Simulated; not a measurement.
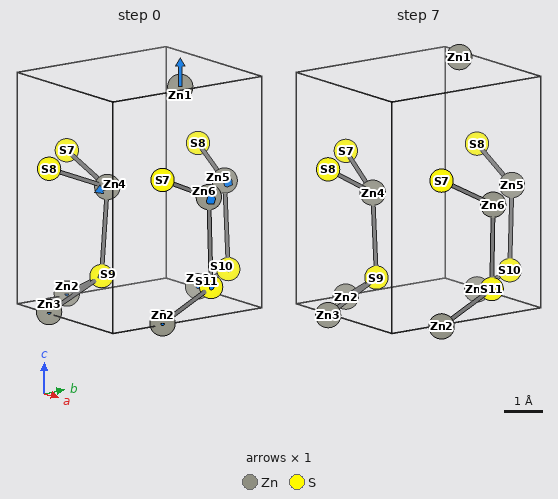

The structure of a defect cell of composition Zn$_{6}$S$_{5}$ (cell charge +1) before (left) and after (right) a relaxation, at one scale. The blue arrows give the displacements, at their true length.

The picture is a ball-and-stick view of the cell of the calculation, reduced to other axes, seen slightly off an axis. Lengths and directions refer to the drawn axes.

Case: S vacancy (site b), charge +1, atoms relaxed at the host's cell.

These are results of DFT PBE, scalar-relativistic, plane waves, PAW, not measurements. Set-up: plane-wave cutoff 420 eV; k-point mesh 2 × 2 × 2; occupations gaussian; smearing width 0.01 eV; collinear spin; atoms relaxed in a fixed cell; force threshold 0.025 eV/Å; at most 45 steps.

**Describe what moved and what it gained.**

After 7 geometry steps the energy has fallen by 0.887 eV per cell of the calculation. The largest force component goes from 1.1 to 0.0069 eV/Å. The atom that moves furthest is Zn1 (0.81 Å along +c). By element the largest moves are Zn 0.81 Å, S 0.12 Å. The cell stays as it was. Some distances before and after: Zn1–S10 2.417 → 2.271 Å, Zn4–S7 2.455 → 2.324 Å, Zn4–S9 2.435 → 2.313 Å, Zn2–S7 2.400 → 2.334 Å. Among the angles between lasting bonds that change: S9–Zn1–S10 100.5° → 118.7°, Zn1–S11–Zn6 113.7° → 99.1°, S7–Zn5–S8 103.1° → 111.6°. Cost: 26 s on 4 threads of Arm Neoverse V1, with other jobs on the host, peak memory 0.65 GiB.

Limits of the set-up: the k-point mesh may be coarse for a cell with partly filled bands; the periodic images lie only 6.3 Å apart, so the values are limited by the cell's size; the cell is charged, on a uniform background, and energies carry no finite-size correction.
